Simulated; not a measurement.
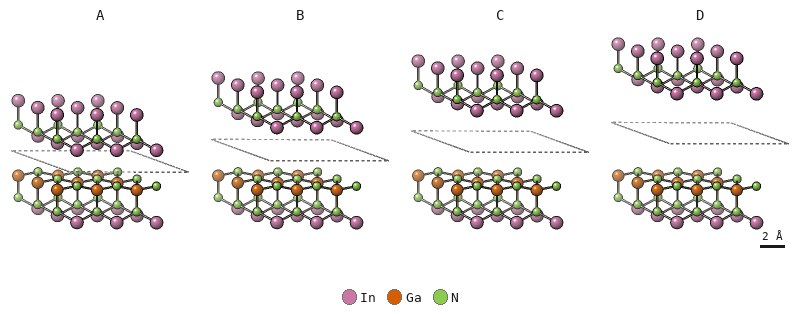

A scan of crystalline In$_{3}$GaN$_{4}$ (P3m1) along one coordinate. The picture is a ball-and-stick view of the layers on both sides of the dashed plane, seen from the side, nearly along that plane.

Level of theory: DFT PBEsol, scalar-relativistic, plane waves, PAW. Set-up: plane-wave cutoff 420 eV; k-point mesh 13 × 13 × 4; occupations gaussian; smearing width 0.15 eV; no spin polarisation. Energies (free energies at the smearing named) are counted from the relaxed crystal.

What is being scanned?

The crystal is pulled apart rigidly along the normal of the (0 0 1) plane of the conventional cell, at a cut between a plane of N below and one of In above, 2.18 Å apart. In the frames the opening is 1.00 Å (A), 3.00 Å (B), 4.50 Å (C), 6.00 Å (D). One cut stands in each cell, which starts 11.2 Å high; nothing is relaxed, and the dashed outline marks the cut. Their energies are 2.363 J/m², 4.297 J/m², 4.406 J/m², 4.438 J/m².

Time and hardware: 12 of the runs behind this (PBEsol single point; inputs of 8 atoms) needed 15 to 45 s of wall time each (median 22 s), on 2 threads of virtual AMD Turin (Zen 5). The hosts were shared, and the program was a development build.
